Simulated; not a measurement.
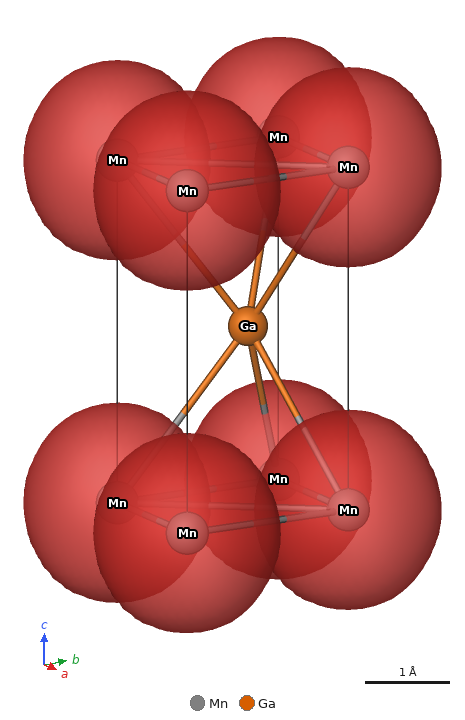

Figure. MnGa. Isosurface of the spin density at +0.05 e/Å³ (red), seen slightly off an axis. Sticks mark near contacts.

Space group P-6m2; a structure from a database of computed crystals, not necessarily the ambient phase; spin-polarised.

Theory: DFT r2SCAN, scalar-relativistic, plane waves, PAW.

> Where is the spin, and how is it ordered?

The spin density sits on Mn: +3.5 μB in one cell of 2 atoms, with smaller moments on other sites: Ga (up to −0.14 μB): parallel moments, as they must be, since the calculation's own cell holds one magnetic site. The cell of the calculation (2 atoms) carries 3.3 μB of net spin moment.
